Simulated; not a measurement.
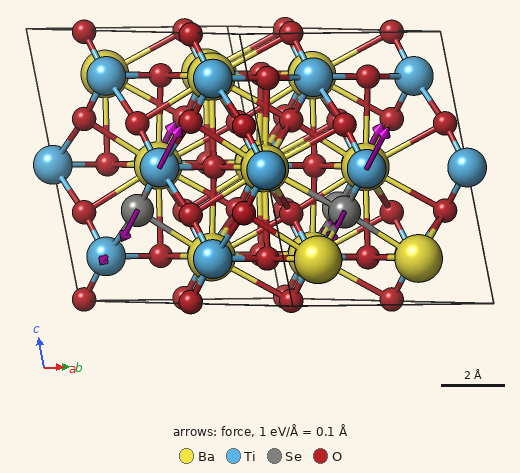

Starting geometry of a defect cell of composition Ba6Ti6SeO17 with the computed forces as purple arrows. Style: ball-and-stick. Shown: the conventional cell (2 times the calculation's cell) (origin shifted), from a free direction. Lengths and directions refer to the drawn axes.

The calculation used an electronic-structure code, DFT PBE, scalar-relativistic, plane waves, PAW. Set-up: plane-wave cutoff 420 eV; k-point mesh 2 × 2 × 2; occupations gaussian; smearing width 0.02 eV; mesh shifted by (0.5, 0.5, 0.5); no spin polarisation; atoms relaxed in a fixed cell; force threshold 0.03 eV/Å; at most 40 steps.

Is this structure relaxed? If not, where do the atoms go?

Answer. It isn't relaxed: the largest force vector, on a Ti atom, is 18.38 eV/Å. The final displacements follow the starting forces only in part (cosine between the two patterns 0.59). Over 6 accepted moves (8 points after the start) the energy falls by 4.172 eV per cell of the calculation. Largest force component: 14 eV/Å at the start, 0.029 eV/Å at the end. The line search rejected the trial step at point 4 of the run, counted from 0. 1 step only repeated the SCF at the same geometry. The atom that moves furthest is a Ti atom (0.42 Å roughly along [2 0 3]). Largest moves by element: Ti 0.42 Å, O 0.19 Å, Ba 0.12 Å, Se 0.08 Å. The lattice vectors keep their values. Some distances before and after: Se–Ti 1.846 → 2.341 Å, Ba–Ti 3.508 → 3.912 Å, O–Ti 2.269 → 1.889 Å, O–Ti 2.269 → 1.986 Å. Bond angles that change, for instance: O–Ti–O 89.7° → 100.2°, Se–Ti–O 89.7° → 80.4°, Se–Ti–O 94.4° → 86.5°.

Limits of the set-up: the periodic images lie only 7.1 Å apart, so the values are limited by the cell's size.

Timing: the PBE relaxation behind this (30 atoms in its input) needed 48 s (wall time) on 8 threads of Arm Neoverse V1, with a peak memory of 1.3 GiB. The command was `dft run input.yaml --threads 8 --pin off --max-ram 16384MiB --backend cpu --events-out ev --progress --plain --runs-dir out`. The host was shared with other jobs. The program was a development build.
